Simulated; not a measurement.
AlAs

```
As Al
1.0
     2.83040   -2.83040    5.66080
     2.83040    2.83040    0.00000
    -2.83040    2.83040    0.00000
As Al
2 2
Cartesian
  -1.3642 1.3642 1.3236
  1.4662 1.3642 4.1540
  2.8055 0.0202 2.8297
  5.6359 0.0202 5.6601
```

Space group Cm (the symbol depends on the tolerance); changed on purpose from its base cell (atoms moved at random by about 0.1 A); not relaxed (largest force 1.6 eV/Å); computed pressure about 4 GPa in this cell.

These are results of Kohn-Sham DFT of a periodic cell, revPBE, spin-orbit coupling, built-in PAW, not measurements.

> What will maps of the valence pseudo-density and electron localisation function show?

Al–As (2.50 Å): ρ is about 0.45 e/Å³ halfway; the ELF peaks at about 0.90 between the atoms; localised, covalent bonding.

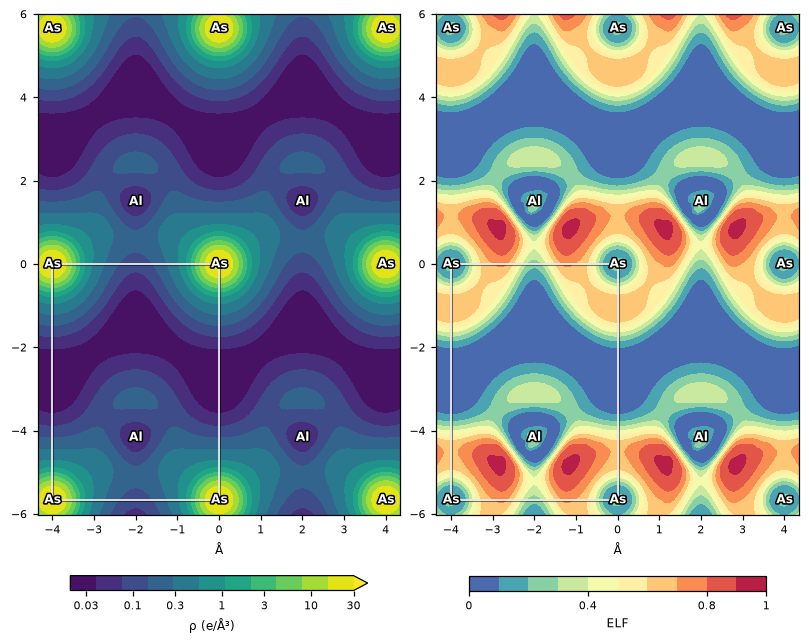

Computed valence pseudo-density and electron localisation function on the (101̄) plane of the conventional cell, in this order. 

Core electrons are frozen (PAW), and the valence fields are smoothed inside the atomic spheres.

The revPBE band structure with spin-orbit coupling behind this (2 atoms in its input) took 29 s on 2 threads of Arm Neoverse V1. The host was shared, so the time is rough. The program was a development build.
